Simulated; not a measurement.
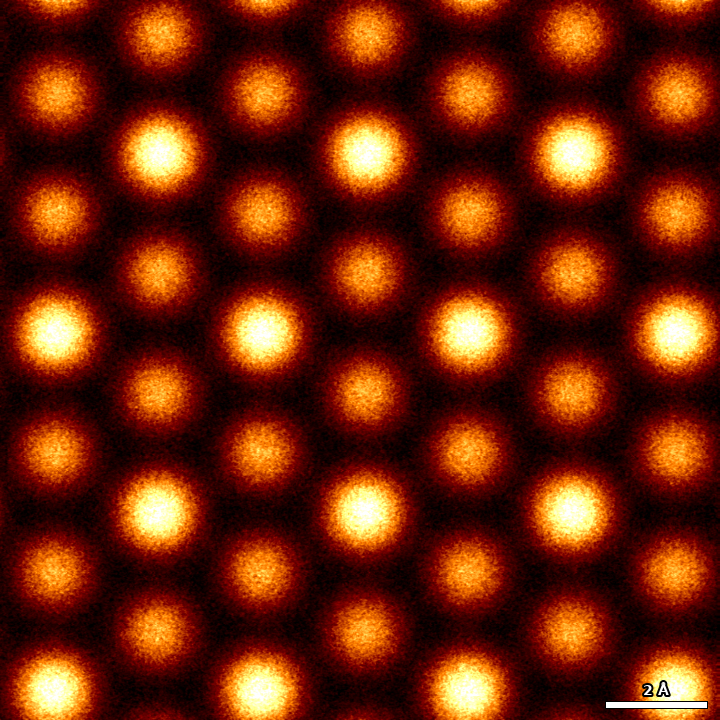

Z-contrast image of a crystal. The image is simulated as a sum over atoms of Z^1.8, blurred by a 1.30 Å probe (no channelling). Shot noise and a slight drift were added.

### What two-dimensional lattice does the image show, and how large is its cell?

The pattern repeats on a hexagonal net with a repeat of 4.2 Å.

### What is the plane group of the image?

p6mm: sixfold points with mirror lines through them.

### How many columns does the smallest repeating cell hold, and how many levels of brightness?

3 columns in the primitive cell of 14.9 Å², with 2 levels of brightness (about 100, 60 % of the brightest, counted from the darkest point).

The crystal is TePd (P6_3/mmc, No. 194) seen along [001]. Structure: the input geometry of a calculation.

The calculation behind this (4 atoms in its input) took 6.6 s of wall time on 2 threads (processor not recorded). The program was a development build.
